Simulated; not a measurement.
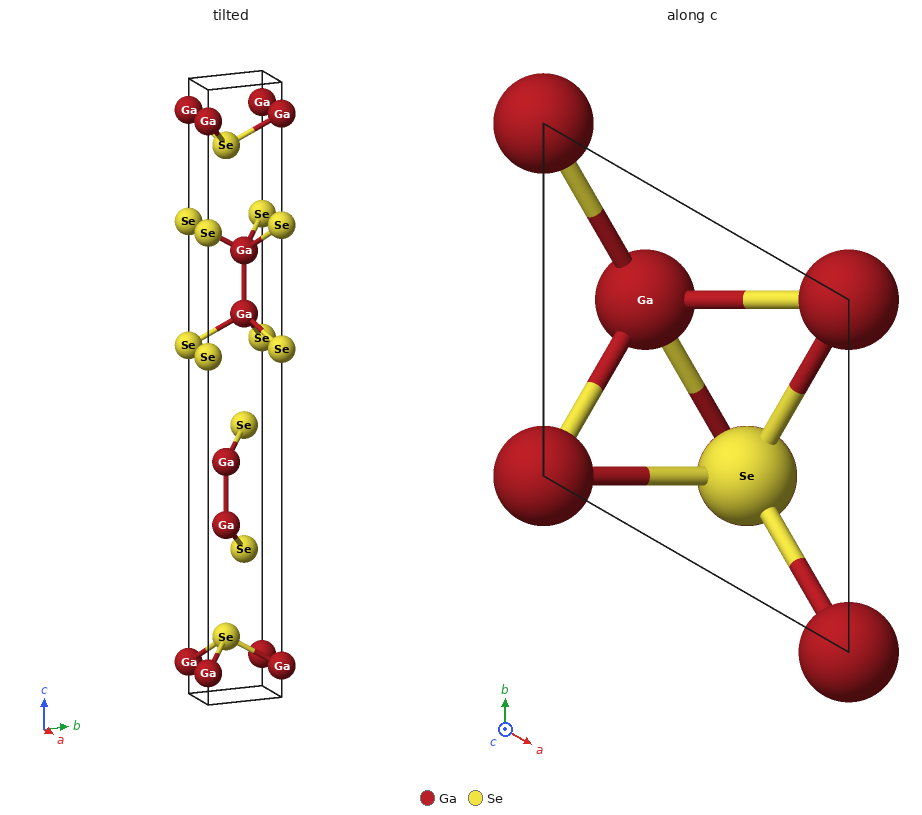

Drawn in the ball-and-stick manner and seen slightly off an axis and along the c axis. The edges of the conventional unit cell are marked.

GaSe, space group R3m (No. 160), a = 3.772 Å, b = 3.772 Å, c = 23.806 Å, α = 90.00°, β = 90.00°, γ = 120.00°. Origin of the cell: a structure listed in the Materials Project. Earlier steps of the study may have refined or changed the cell and positions. It went into a calculation with the program.

This one geometry was computed with an electronic-structure code (DFT, plane waves, PAW) at three levels of theory: PBE+D3(BJ), PBEsol and r2SCAN.

### How does the band gap change with the level of theory?

PBEsol: a gap of 0.71 eV, direct; PBE+D3(BJ): a gap of 0.81 eV, direct; r2SCAN: a gap of 1.30 eV, direct.

### Collect the results in a table.

| level | cutoff (eV) | k-mesh of the run's cell | gap (eV) | pressure (GPa) |
| --- | --- | --- | --- | --- |
| PBE+D3(BJ) | 420 | 12×12×12 | 0.81 | 0.0 |
| PBEsol | 420 | 12×12×12 | 0.71 | -0.8 |
| r2SCAN | 500 | 12×12×12 | 1.30 | -0.2 |

Gaps are taken on the k-mesh, the band path or extra points of each run.

Wall-clock times with 4 atoms in the input: PBE+D3(BJ) single point, 4.8 min on one thread of Arm Neoverse V2; PBEsol single point, 5.5 min on one thread of Intel Xeon at 2.7 GHz; r2SCAN single point, 7.8 min on one thread of Intel Xeon at 2.7 GHz. Each time covers all that its run computed. The hosts were shared, and the program was a development build.
